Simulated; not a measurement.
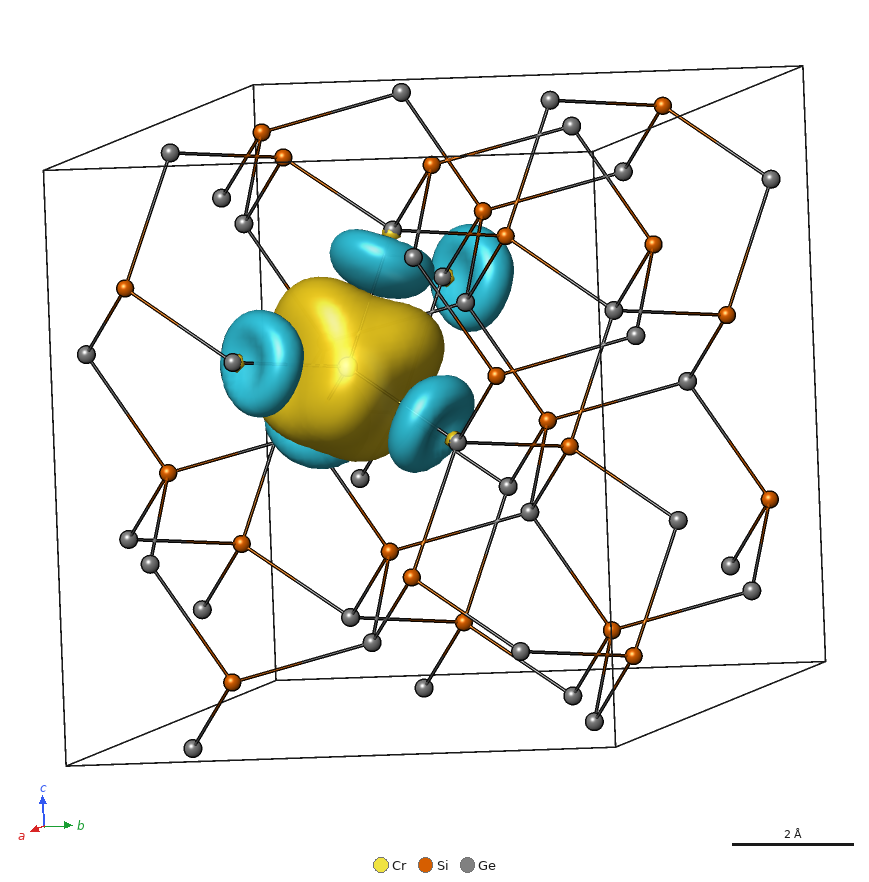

Figure. CrSi23Ge24 (cell with a defect). Isosurfaces of the spin density at +0.015 (yellow) and −0.015 e/Å³ (cyan), seen slightly off an axis. Sticks mark near contacts.

Spin-polarised.

These are results of DFT PBE, scalar-relativistic, plane waves, PAW, not measurements.

Describe the spin distribution.

Answer. The spin density sits on Cr: +2.4 μB in one cell of 48 atoms, with smaller moments on other sites: Ge (up to −0.06 μB): a single local moment. The cell of the calculation (48 atoms) carries 2.0 μB of net spin moment.

Run time: a run of the PBE relaxation behind this (48 atoms in its input) needed 6.6 min of wall time on 4 threads of Arm Neoverse V1, with a peak memory of 4.8 GiB. The host was shared, and the program was a development build.
